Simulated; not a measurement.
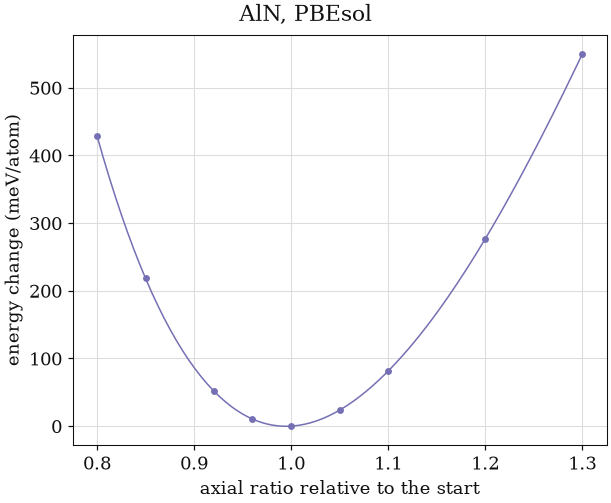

Plotted: energy change against relative axial ratio for AlN, space group P6_3mc (No. 186).

Starting cell:
```xyz
4
Lattice="3.1110 0.0000 0.0000 -1.5555 2.6942 0.0000 0.0000 0.0000 4.9780" Properties=species:S:1:pos:R:3 pbc="T T T"
Al    0.0000    1.7961    0.0000
Al    1.5555    0.8981    2.4890
N     0.0000    1.7961    1.9165
N     1.5555    0.8981    4.4055
```

Method: deformation of a crystal at fixed volume, lengths along the axis scaled against those across it, fractional coordinates fixed, by plane-wave density functional theory with PAW datasets, free energies less that of the undisturbed cell, pressure positive in compression; scalar-relativistic. Level: PBEsol, no spin polarisation.

```json
{"setting": "wave cutoff", "value": "420 eV"}
{"setting": "k mesh", "value": "9×9×6"}
{"setting": "occupations", "value": "Gaussian"}
{"setting": "smearing width", "value": "0.05 eV"}
{"setting": "k shift", "value": "(0, 0, 0) (mesh steps)"}
{"setting": "start", "value": "as given"}
{"setting": "path", "value": "axial"}
{"setting": "axis direction", "value": "(0, 0, 1) (Cartesian unit vector)"}
```

From this curve and the settings, what does the calculation give for the pressure and gap on the k mesh at the same points?

The pressure goes from 11.1 GPa at relative axial ratio 0.80 to 20.0 GPa at 1.30, not monotonically, with a low of 0.3 GPa at 0.96. The gap on the k mesh stays open and runs from 3.665 eV at relative axial ratio 0.80 to 1.787 eV at 1.30, with its largest value, 4.160 eV, at 1.05.

| axial ratio relative to the start | pressure (GPa) | gap on the k mesh (eV) |
| --- | --- | --- |
| 0.80 | 11.1 | 3.665 |
| 0.85 | 5.2 | 3.687 |
| 0.92 | 1.1 | 3.841 |
| 0.96 | 0.3 | 3.962 |
| 1.00 | 0.6 | 4.074 |
| 1.05 | 1.9 | 4.160 |
| 1.10 | 4.3 | 3.938 |
| 1.20 | 11.1 | 3.007 |
| 1.30 | 20.0 | 1.787 |

Keep in mind: odd k mesh can miss points on the zone edge; reference crystal is not relaxed; the atomic fractions, and in a volume scan the shape, are frozen while scaling, which makes layered, chain and framework solids too stiff.

Time and hardware: 9 of the runs behind this (PBEsol single point; inputs of 4 atoms) took 3.1 to 5.4 s of wall time each (median 3.6 s), on one thread of Arm Neoverse V2. Launch command: `dft run input.yaml --threads 1 --pin off --max-ram 2560MiB --backend cpu --events-out ev --progress --plain --runs-dir out`. The hosts were shared, and the program was a development build.
